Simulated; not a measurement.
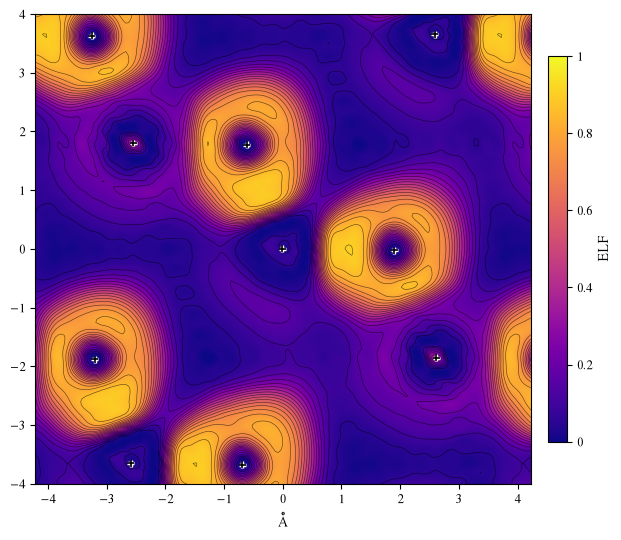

The ELF on a plane through atoms (crosses mark nuclei in the plane).

The calculation used an electronic-structure code, DFT PBE, scalar-relativistic, plane waves, PAW.

Candidates:
A. KNiF3, a = 4.08 Å, b = 4.08 Å, c = 4.08 Å, α = 90.00°, β = 90.00°, γ = 90.00°. Space group Pm-3m; a structure from a database of computed crystals, not necessarily the ambient phase; spin-polarised.
B. Al8Ga8N15 (cell charge +3, with a compensating background) (cell with a defect), a = 7.75 Å, b = 7.75 Å, c = 7.75 Å, α = 109.37°, β = 109.37°, γ = 109.68°. 

**Which candidate gave the map?**

Candidate B: Al8Ga8N15 on the (100) plane of the calculation cell, which holds Al, Ga and N. Al–N (1.88 Å): the ELF peaks at about 0.90 between the atoms, as expected for a shared but strongly polarised pair. Ga–N (1.93 Å): the ELF peaks at about 0.85 in the valence shell of N, 0.7 Å from its nucleus, and is about 0.50 at the midpoint.

Timing: of two timed runs behind this (inputs of 5 to 31 atoms), the shorter took 21 s of wall time and the longer 57 s, on 1 to 4 threads of Intel Xeon 6975P-C (Granite Rapids) or Intel Xeon Platinum 8581C (Emerald Rapids). The hosts were shared with other jobs. The program was a development build.
